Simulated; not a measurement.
Geometry relaxation, with input and output: Pt$_{6}$HS$_{12}$ (part 3 of 3)

Continued. System: Pt$_{6}$HS$_{12}$ (defect cell, 19 atoms in the cell). Method: DFT PBE+D3(BJ), scalar-relativistic, plane waves, PAW, no spin polarisation; cutoff 420 eV, 4×4×3 k-mesh, Gaussian smearing of 0.1 eV. The structure derives from an entry of the Crystallography Open Database. It belongs to a series of runs on one base structure; here: H interstitial, charge +0, atoms relaxed.

Geometry of the input (Å; fractional positions):
```
0.0000  -6.2065  0.0000
5.3750  3.1032  0.0000
0.0000  0.0000  9.3245
Pt 0.6667  0.3333  0.0000
Pt 0.6667  0.3333  0.5000
Pt 0.0000  0.0000  0.0000
Pt 0.0000  0.0000  0.5000
Pt 0.3333  0.6667  0.0000
Pt 0.3333  0.6667  0.5000
S  0.3333  0.3333  0.1294
S  0.3333  0.3333  0.6294
S  0.6667  0.0000  0.1294
S  0.6667  0.0000  0.6294
S  0.0000  0.6667  0.1294
S  0.0000  0.6667  0.6294
S  0.6667  0.6667  0.3706
S  0.6667  0.6667  0.8706
S  0.0000  0.3333  0.3706
S  0.0000  0.3333  0.8706
S  0.3333  1.0000  0.3706
S  0.3333  1.0000  0.8706
H  -0.0187  -0.0087  0.2446
```

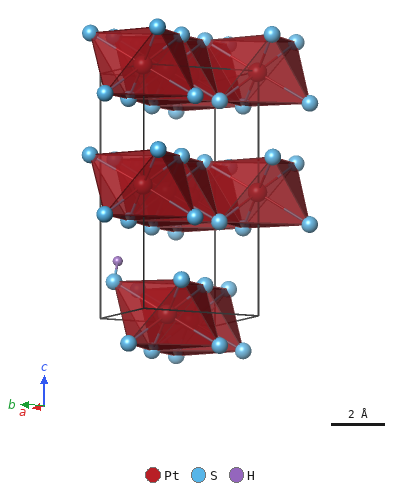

The geometry at step 6 of the log (polyhedral view of the cell of the calculation, seen at an oblique angle; polyhedra are completed across the faces of the cell).

Log, continued:
```
  k-point 25: bands = ["-87.3403", "-87.3396", "-87.3395", "-87.3394", "-87.0161", "-87.0100", "-41.6031", "-41.6029", "-41.5977", "-41.5975", "-41.5716", "-41.5706", "-41.5700", "-41.5691", "-41.4705", "-41.4702", "-41.4696", "-41.4693", "-41.3236", "-41.3189", "-41.2758", "-41.2701", "-41.1191", "-41.1118", "-2.8052", "-2.4238", "-2.3103", "-2.0654", "-1.6505", "-1.5597", "-1.3007", "-1.1374", "-1.0986", "-0.9663", "-0.7427", "-0.7191", "3.9156", "4.5894", "4.8399", "5.2218", "5.3452", "5.5395", "5.6877", "5.7544", "5.8582", "5.9545", "6.0471", "6.1809", "6.2168", "6.4125", "6.5072", "6.5750", "6.6104", "6.6612", "6.8520", "6.9764", "7.2092", "7.2679", "7.4995", "7.5707", "7.6414", "7.8171", "7.8625", "7.9456", "8.2001", "8.6101", "8.7912", "8.9272", "8.9478", "9.0055", "9.0176", "9.0320", "9.0977", "9.1125", "9.2253", "9.3012", "9.5562", "9.6701", "9.8441", "10.0057", "10.2209", "10.2971", "10.3936", "10.4525", "10.5400", "10.5564", "10.9919", "11.0857", "11.3014", "11.4022", "12.6532", "12.9400", "13.3302", "13.4229", "13.4557", "13.6143", "13.7955", "13.9348", "14.0714", "14.0944", "14.1484", "14.3026", "16.4860", "17.0777", "17.3171", "17.6152", "17.7868", "17.8140", "17.9370", "18.1589"]
--- Relaxed structure (11 steps of the walk, 11 accepted, 0 SCFs on fresh bases) ---
  F+E_penalty+E_count = -85991.80481014 eV   max|allowed force component| = 1.810e-2 eV/Å
  atoms:
    - { symbol: Pt, position: [0.6833222984376799, 0.3532125859791929, -0.007960128364098562] }
    - { symbol: Pt, position: [0.6830218625784286, 0.3301709057384613, 0.5073933882851177] }
    - { symbol: Pt, position: [0.01806117825505547, 0.01516543658910074, -0.007285667606930345] }
    - { symbol: Pt, position: [0.017819046049034008, 0.002827548060735172, 0.506708630920958] }
    - { symbol: Pt, position: [0.34845862298273483, 0.6802910055289182, -0.007159728128348411] }
    - { symbol: Pt, position: [0.3481957630144078, 0.6680121573020774, 0.5066215866973657] }
    - { symbol: S, position: [0.35092898341689804, 0.34792972434617564, 0.12288727643400402] }
    - { symbol: S, position: [0.35105437848678045, 0.3352302500016843, 0.6346816576914999] }
    - { symbol: S, position: [0.6833350892710699, 0.008480438971105907, 0.12240591322956974] }
    - { symbol: S, position: [0.6829156608212478, -0.004922843345189358, 0.6406049478721245] }
    - { symbol: S, position: [0.01555831675570385, 0.6804017250667558, 0.12287376654403244] }
    - { symbol: S, position: [0.015022372336473633, 0.6672044707871017, 0.6346902693092452] }
    - { symbol: S, position: [0.683092126984705, 0.6744522929392007, 0.37719731257879235] }
    - { symbol: S, position: [0.6832223668393003, 0.6883556684616633, 0.8586887474885745] }
    - { symbol: S, position: [0.015328953607921941, 0.3350920809894439, 0.3765329111433891] }
    - { symbol: S, position: [0.015177208497553996, 0.3480875805667648, 0.8647524539406161] }
    - { symbol: S, position: [0.35066624012017134, 1.002694420416621, 0.3766102249696084] }
    - { symbol: S, position: [0.35137745635022555, 1.0160552381531913, 0.8648110011084003] }
    - { symbol: H, position: [-0.3152574054053927, -0.15747018125300527, 0.24958250068607957] }
```

Trajectory as extended XYZ (Å, eV, eV/Å), 11 frames, from step=1 to step=11:
```
19
Lattice="0.0000 -6.2065 0.0000 5.3750 3.1032 0.0000 0.0000 0.0000 9.3245" Properties=species:S:1:pos:R:3:forces:R:3 step=1 energy=-85990.46346
Pt    1.7917   -3.1032    0.0000    0.0268   0.0069   0.0040
Pt    1.7917   -3.1032    4.6623   -0.0161  -0.0140  -0.0100
Pt    0.0000    0.0000    0.0000    0.0010  -0.0030  -0.0227
Pt    0.0000    0.0000    4.6623    0.0014  -0.0016   0.0601
Pt    3.5833    0.0000    0.0000   -0.0249  -0.0141   0.0043
Pt    3.5833    0.0000    4.6623    0.0195   0.0109  -0.0102
S     1.7917   -1.0344    1.2064    0.1463  -0.0891   0.0141
S     1.7917   -1.0344    5.8686   -0.0085   0.0115   0.0169
S     0.0000   -4.1376    1.2064    0.0060   0.1269   0.0659
S     0.0000   -4.1376    5.8686   -0.0069  -0.0401   0.0516
S     3.5833    2.0688    1.2064   -0.1325  -0.0881   0.0315
S     3.5833    2.0688    5.8686    0.0169   0.0240   0.0328
S     3.5833   -2.0688    3.4559   -0.0796   0.0372  -0.0446
S     3.5833   -2.0688    8.1182    0.0468  -0.0181  -0.0582
S     1.7917    1.0344    3.4559    0.1027   0.0465  -0.0198
S     1.7917    1.0344    8.1182   -0.0385  -0.0081  -0.0396
S     5.3750    1.0344    3.4559    0.0036  -0.1250  -0.0038
S     5.3750    1.0344    8.1182   -0.0047   0.0212  -0.0190
H    -0.0469    0.0890    2.2811   -0.0594   0.1161  -0.0535
19
Lattice="0.0000 -6.2065 0.0000 5.3750 3.1032 0.0000 0.0000 0.0000 9.3245" Properties=species:S:1:pos:R:3:forces:R:3 step=2 energy=-85990.50333
Pt    1.7997   -3.1068   -0.0152    0.0042  -0.0057   0.0413
Pt    1.7926   -3.1140    4.6776    0.0076  -0.0067  -0.0368
Pt    0.0029   -0.0029    0.0100    0.0140  -0.0296  -0.0163
Pt    0.0028   -0.0072    4.6643    0.0139  -0.0239   0.0901
Pt    3.5835   -0.0069   -0.0151   -0.0100   0.0044   0.0451
Pt    3.5897   -0.0072    4.6776   -0.0040   0.0098  -0.0397
S     1.8095   -1.0490    1.2039    0.0536  -0.0260  -0.0370
S     1.7918   -1.0399    5.8776    0.0136  -0.0041  -0.0088
S     0.0050   -4.1188    1.2031    0.0029  -0.0853   0.1022
S     0.0023   -4.1537    5.8860   -0.0106  -0.0080   0.0087
S     3.5715    2.0520    1.2038   -0.0325  -0.0207  -0.0092
S     3.5910    2.0652    5.8818   -0.0038   0.0095  -0.0044
S     3.5736   -2.0711    3.4637    0.0925  -0.0576  -0.0674
S     3.5983   -2.0783    8.1037    0.0265  -0.0058  -0.0127
S     1.8067    1.0301    3.4634   -0.0113  -0.0058   0.0129
S     1.7851    1.0263    8.1081   -0.0164  -0.0062   0.0019
S     5.3795    1.0157    3.4636   -0.0049  -0.0089   0.0367
S     5.3779    1.0380    8.1139    0.0009  -0.0025   0.0054
H    -0.1108    0.2048    2.2437   -0.1361   0.2731  -0.1120
19
Lattice="0.0000 -6.2065 0.0000 5.3750 3.1032 0.0000 0.0000 0.0000 9.3245" Properties=species:S:1:pos:R:3:forces:R:3 step=3 energy=-85990.59843
Pt    1.8042   -3.1151   -0.0098    0.0935  -0.0146  -0.0155
Pt    1.8003   -3.1230    4.6737   -0.0188  -0.0770   0.0170
Pt    0.0076   -0.0109    0.0150    0.0323  -0.0587  -0.1049
Pt    0.0097   -0.0177    4.6763    0.0181  -0.0260   0.0761
Pt    3.5885   -0.0141   -0.0092   -0.0858  -0.0470   0.0010
Pt    3.5943   -0.0172    4.6731    0.0556   0.0503   0.0076
S     1.8176   -1.0582    1.2054    0.0151  -0.0128   0.0085
S     1.8027   -1.0520    5.8793    0.0368  -0.0199  -0.0217
S     0.0096   -4.1235    1.2117    0.0173  -0.1306   0.1801
S     0.0074   -4.1585    5.8869   -0.0424  -0.0115   0.0702
S     3.5732    2.0435    1.2079   -0.0313  -0.0554  -0.0060
S     3.5932    2.0539    5.8829   -0.0154   0.0180   0.0153
S     3.5882   -2.0851    3.4605    0.1114  -0.1008  -0.0890
S     3.6048   -2.0859    8.1077    0.0438   0.0235  -0.0830
S     1.8066    1.0188    3.4650    0.0217  -0.0219   0.0280
S     1.7884    1.0181    8.1130   -0.0112   0.0036  -0.0162
S     5.3849    1.0101    3.4686    0.0043   0.0191   0.0023
S     5.3826    1.0302    8.1190    0.0058  -0.0327   0.0199
H    -0.2109    0.3628    2.1882   -0.2510   0.4943  -0.0896
19
Lattice="0.0000 -6.2065 0.0000 5.3750 3.1032 0.0000 0.0000 0.0000 9.3245" Properties=species:S:1:pos:R:3:forces:R:3 step=4 energy=-85990.76373
Pt    1.8114   -3.1261   -0.0093    0.1306  -0.0849  -0.0799
Pt    1.8034   -3.1314    4.6731    0.0396  -0.0785   0.0636
Pt    0.0100   -0.0238    0.0063    0.0649  -0.1139  -0.1519
Pt    0.0172   -0.0231    4.6960    0.0309  -0.0416  -0.0358
Pt    3.5882   -0.0305   -0.0061   -0.1060  -0.0509  -0.0457
Pt    3.6040   -0.0207    4.6704    0.0298   0.0476   0.0525
S     1.8192   -1.0700    1.2038   -0.0473   0.0036   0.0246
S     1.8174   -1.0603    5.8788    0.0232  -0.0434   0.0077
S     0.0153   -4.1405    1.2262   -0.0465  -0.3454   0.2675
S     0.0073   -4.1599    5.8996   -0.0495  -0.0057   0.0812
S     3.5738    2.0278    1.2048    0.0263  -0.0197  -0.0175
S     3.5925    2.0504    5.8878   -0.0078  -0.0370   0.0202
S     3.6065   -2.1012    3.4565    0.0927  -0.1178  -0.0646
S     3.6112   -2.0936    8.0953    0.0479   0.0608  -0.0756
S     1.8086    1.0094    3.4719    0.0443  -0.0209   0.0443
S     1.7907    1.0094    8.1103    0.0347  -0.0181  -0.0050
S     5.3911    1.0138    3.4738    0.0188  -0.0059  -0.0039
S     5.3839    1.0132    8.1217    0.0299  -0.0574   0.0202
H    -0.2990    0.5333    2.1541   -0.3565   0.9290  -0.1018
19
Lattice="0.0000 -6.2065 0.0000 5.3750 3.1032 0.0000 0.0000 0.0000 9.3245" Properties=species:S:1:pos:R:3:forces:R:3 step=5 energy=-85991.05186
Pt    1.8207   -3.1385   -0.0094    0.1549  -0.0858  -0.1228
Pt    1.8054   -3.1422    4.6778    0.0772  -0.0133   0.0567
Pt    0.0155   -0.0389   -0.0148    0.0574  -0.1263  -0.1598
Pt    0.0230   -0.0302    4.7043    0.0416  -0.0546  -0.0916
Pt    3.5855   -0.0442   -0.0014   -0.0546  -0.0611  -0.0453
Pt    3.6104   -0.0237    4.6711   -0.0137  -0.0238   0.0411
S     1.8158   -1.0781    1.2027   -0.0930  -0.0255  -0.0136
S     1.8245   -1.0681    5.8780    0.0173  -0.0521   0.0321
S     0.0174   -4.1752    1.2512   -0.1596  -0.4882   0.2153
S     0.0012   -4.1658    5.9125   -0.0137  -0.0147   0.0660
S     3.5797    2.0185    1.1999    0.0922   0.0103  -0.0528
S     3.5939    2.0468    5.8927   -0.0007  -0.0964   0.0007
S     3.6209   -2.1191    3.4486   -0.0730  -0.0718   0.1130
S     3.6183   -2.0920    8.0801    0.0539   0.0361  -0.0627
S     1.8139    1.0027    3.4784    0.0452  -0.0203   0.0595
S     1.7967    1.0041    8.1037    0.1094  -0.0475   0.0307
S     5.3957    1.0107    3.4766    0.0463  -0.0390   0.0109
S     5.3871    0.9931    8.1227    0.0414  -0.1114   0.0220
H    -0.3725    0.7163    2.1406   -0.3283   1.2852  -0.0992
19
Lattice="0.0000 -6.2065 0.0000 5.3750 3.1032 0.0000 0.0000 0.0000 9.3245" Properties=species:S:1:pos:R:3:forces:R:3 step=6 energy=-85991.29269
Pt    1.8321   -3.1521   -0.0136    0.1617   0.0117  -0.1277
Pt    1.8082   -3.1502    4.6871    0.0758   0.0716   0.0303
Pt    0.0228   -0.0566   -0.0414    0.0092  -0.0434  -0.0237
Pt    0.0274   -0.0375    4.7039    0.0270  -0.0456  -0.0608
Pt    3.5821   -0.0561    0.0013    0.0611  -0.0822   0.0115
Pt    3.6129   -0.0264    4.6754   -0.0426  -0.1324   0.0209
S     1.8089   -1.0857    1.1992   -0.0886  -0.0870  -0.0604
S     1.8262   -1.0737    5.8808    0.0038  -0.0434   0.0410
S     0.0116   -4.2228    1.2748    0.0306   0.2811  -0.5693
S    -0.0043   -4.1719    5.9228    0.0295  -0.0564   0.0306
S     3.5899    2.0140    1.1923    0.1293   0.0145  -0.0730
S     3.5962    2.0405    5.8956    0.0293  -0.1023  -0.0040
S     3.6255   -2.1330    3.4487   -0.4148   0.0037   0.4646
S     3.6270   -2.0881    8.0656    0.0673  -0.0249  -0.0793
S     1.8203    1.0005    3.4859    0.0057  -0.0317   0.0327
S     1.8071    0.9977    8.0990    0.1552  -0.0668   0.0248
S     5.3998    1.0035    3.4791    0.0637  -0.0736   0.0149
S     5.3920    0.9721    8.1223    0.0510  -0.1741  -0.0056
H    -0.4329    0.9016    2.1365   -0.3542   0.5810   0.3326
19
Lattice="0.0000 -6.2065 0.0000 5.3750 3.1032 0.0000 0.0000 0.0000 9.3245" Properties=species:S:1:pos:R:3:forces:R:3 step=7 energy=-85991.51103
Pt    1.8706   -3.1556   -0.0458   -0.0083   0.0438  -0.0025
Pt    1.7975   -3.1642    4.7150   -0.0133  -0.0059   0.0398
Pt    0.0380   -0.0659   -0.0667    0.0263   0.0431   0.1316
Pt    0.0225   -0.0515    4.7048   -0.0663  -0.0293   0.0639
Pt    3.5854   -0.0658   -0.0139    0.2763   0.0121   0.0024
Pt    3.6059   -0.0371    4.6933   -0.0724  -0.1504   0.0419
S     1.8082   -1.1009    1.1809   -0.0054  -0.0185  -0.0566
S     1.8182   -1.0834    5.8948   -0.0613  -0.0052   0.0828
S     0.0193   -4.2039    1.2144   -0.1396  -0.1874  -0.3356
S    -0.0105   -4.1916    5.9361   -0.0011  -0.0538   0.0228
S     3.6164    2.0099    1.1735    0.0924   0.0621  -0.0470
S     3.5976    2.0244    5.9043    0.0693  -0.0791   0.0567
S     3.5773   -2.1375    3.5078    0.1760   0.0827  -0.0422
S     3.6536   -2.0879    8.0353    0.0086  -0.0692  -0.0610
S     1.8184    0.9934    3.4976   -0.0504  -0.0478  -0.0074
S     1.8310    0.9878    8.0856    0.0935  -0.0679  -0.0573
S     5.4007    0.9829    3.4891   -0.0114  -0.0444   0.0092
S     5.4079    0.9472    8.1140    0.0524   0.0150  -0.1307
H    -0.5053    1.0757    2.1952   -0.3652   0.4999   0.2891
19
Lattice="0.0000 -6.2065 0.0000 5.3750 3.1032 0.0000 0.0000 0.0000 9.3245" Properties=species:S:1:pos:R:3:forces:R:3 step=8 energy=-85991.66409
Pt    1.8869   -3.1564   -0.0634   -0.0554   0.0568   0.0472
Pt    1.7978   -3.1739    4.7281   -0.1637  -0.1043   0.0501
Pt    0.0528   -0.0725   -0.0806   -0.0007   0.0404   0.1443
Pt    0.0163   -0.0655    4.7116   -0.0439  -0.0308   0.0753
Pt    3.6082   -0.0661   -0.0292    0.1454   0.0360  -0.0624
Pt    3.5962   -0.0542    4.7062    0.0040  -0.0336   0.0556
S     1.8199   -1.1034    1.1637    0.0464  -0.0362  -0.0229
S     1.8065   -1.0929    5.9112   -0.0066  -0.0447   0.0260
S     0.0090   -4.2226    1.1692    0.0917  -0.1628  -0.1803
S    -0.0125   -4.2071    5.9438   -0.0248  -0.0673   0.0349
S     3.6366    2.0164    1.1588    0.0195  -0.0162  -0.0177
S     3.6020    2.0049    5.9146   -0.0022  -0.0093   0.0321
S     3.5732   -2.1368    3.5267    0.2899   0.0385  -0.1420
S     3.6693   -2.0936    8.0175   -0.0041  -0.0593  -0.0629
S     1.8105    0.9818    3.5042   -0.0283  -0.0244   0.0018
S     1.8544    0.9789    8.0752    0.0128   0.0174  -0.0590
S     5.3965    0.9647    3.4973   -0.0007  -0.0136   0.0217
S     5.4266    0.9448    8.0907    0.0500   0.0378  -0.0754
H    -0.5974    1.2293    2.2693   -0.3292   0.3753   0.1336
19
Lattice="0.0000 -6.2065 0.0000 5.3750 3.1032 0.0000 0.0000 0.0000 9.3245" Properties=species:S:1:pos:R:3:forces:R:3 step=9 energy=-85991.76887
Pt    1.9060   -3.1466   -0.0672   -0.0740   0.0122   0.0115
Pt    1.7796   -3.1970    4.7288   -0.0924  -0.0492   0.0343
Pt    0.0780   -0.0677   -0.0738   -0.0103   0.0511   0.0933
Pt    0.0084   -0.0854    4.7167   -0.0263  -0.0240   0.0495
Pt    3.6437   -0.0568   -0.0467    0.0993   0.0103  -0.0440
Pt    3.5867   -0.0727    4.7117   -0.0011  -0.0190   0.0366
S     1.8541   -1.0986    1.1574    0.0357  -0.0192  -0.0301
S     1.7982   -1.1159    5.9131    0.0047  -0.0262   0.0126
S     0.0329   -4.2207    1.1601   -0.0062  -0.1156  -0.0450
S    -0.0249   -4.2300    5.9549   -0.0177  -0.0582   0.0418
S     3.6571    2.0174    1.1525    0.0055  -0.0144  -0.0092
S     3.5892    1.9874    5.9163    0.0023  -0.0018   0.0079
S     3.5856   -2.1479    3.5272    0.2611   0.0595  -0.1399
S     3.6948   -2.0962    8.0085    0.0160  -0.0225  -0.0068
S     1.7993    0.9621    3.5034   -0.0235  -0.0184   0.0207
S     1.8746    0.9855    8.0732   -0.0231   0.0125  -0.0391
S     5.3880    0.9490    3.5012    0.0010  -0.0088   0.0262
S     5.4557    0.9603    8.0796    0.0158   0.0135  -0.0479
H    -0.7543    1.3499    2.2983   -0.1666   0.2183   0.0276
19
Lattice="0.0000 -6.2065 0.0000 5.3750 3.1032 0.0000 0.0000 0.0000 9.3245" Properties=species:S:1:pos:R:3:forces:R:3 step=10 energy=-85991.80481
Pt    1.8985   -3.1449   -0.0742    0.0027   0.0045  -0.0181
Pt    1.7747   -3.2146    4.7312   -0.0078  -0.0059   0.0160
Pt    0.0815   -0.0650   -0.0679    0.0042   0.0037  -0.0117
Pt    0.0152   -0.1018    4.7248   -0.0063   0.0017   0.0129
Pt    3.6565   -0.0516   -0.0668    0.0097  -0.0005  -0.0158
Pt    3.5905   -0.0881    4.7240   -0.0016  -0.0070   0.0175
S     1.8701   -1.0983    1.1459    0.0014   0.0008  -0.0047
S     1.8018   -1.1385    5.9181    0.0022  -0.0041  -0.0003
S     0.0456   -4.2148    1.1414    0.0069   0.0047  -0.0110
S    -0.0265   -4.2538    5.9734   -0.0012  -0.0063   0.0099
S     3.6571    2.0149    1.1457   -0.0024  -0.0022  -0.0049
S     3.5862    1.9773    5.9182   -0.0032   0.0012   0.0004
S     3.6252   -2.1466    3.5172   -0.0005  -0.0019   0.0026
S     3.6999   -2.1043    8.0069   -0.0062  -0.0018  -0.0032
S     1.8011    0.9447    3.5110    0.0030   0.0019   0.0066
S     1.8710    0.9860    8.0634   -0.0030  -0.0007   0.0026
S     5.3894    0.9352    3.5117    0.0104   0.0025  -0.0005
S     5.4613    0.9722    8.0640    0.0010  -0.0022   0.0003
H    -0.8464    1.4680    2.3272   -0.0092   0.0115   0.0014
19
Lattice="0.0000 -6.2065 0.0000 5.3750 3.1032 0.0000 0.0000 0.0000 9.3245" Properties=species:S:1:pos:R:3:forces:R:3 step=11 energy=-85991.80481
Pt    1.8985   -3.1449   -0.0742    0.0027   0.0045  -0.0181
Pt    1.7747   -3.2146    4.7312   -0.0077  -0.0059   0.0160
Pt    0.0815   -0.0650   -0.0679    0.0041   0.0037  -0.0117
Pt    0.0152   -0.1018    4.7248   -0.0063   0.0016   0.0129
Pt    3.6565   -0.0516   -0.0668    0.0096  -0.0005  -0.0158
Pt    3.5905   -0.0881    4.7240   -0.0016  -0.0070   0.0174
S     1.8701   -1.0983    1.1459    0.0014   0.0008  -0.0046
S     1.8018   -1.1385    5.9181    0.0021  -0.0041  -0.0004
S     0.0456   -4.2148    1.1414    0.0069   0.0047  -0.0108
S    -0.0265   -4.2538    5.9734   -0.0011  -0.0062   0.0097
S     3.6571    2.0149    1.1457   -0.0024  -0.0021  -0.0048
S     3.5862    1.9773    5.9182   -0.0032   0.0012   0.0002
S     3.6252   -2.1466    3.5172   -0.0006  -0.0020   0.0027
S     3.6999   -2.1043    8.0069   -0.0061  -0.0017  -0.0034
S     1.8011    0.9447    3.5110    0.0030   0.0020   0.0068
S     1.8710    0.9860    8.0634   -0.0031  -0.0006   0.0025
S     5.3894    0.9352    3.5117    0.0104   0.0025  -0.0003
S     5.4613    0.9722    8.0640    0.0010  -0.0023   0.0002
H    -0.8464    1.4680    2.3272   -0.0093   0.0114   0.0013
```

Summary:

| quantity | value |
| --- | --- |
| outcome | converged |
| electrons treated | 181 |
| free energy | −85991.8048 eV |
| Fermi energy | 12.626 eV |
| gap on the k-point mesh | none (metallic) |
| final volume | 311.06 Å³ |
| largest force (length of the vector) at the end | 0.019 eV/Å |
| hardware | 4 threads of Arm Neoverse V1, 24 GiB of memory available, shared host |
| wall time | 5.8 min (CPU time 23 min) |
| peak memory | 1.4 GiB |

Remarks:

Spin–orbit coupling is left out, which matters for Pt. The cell holds an odd number of electrons but the run has no spin polarisation.
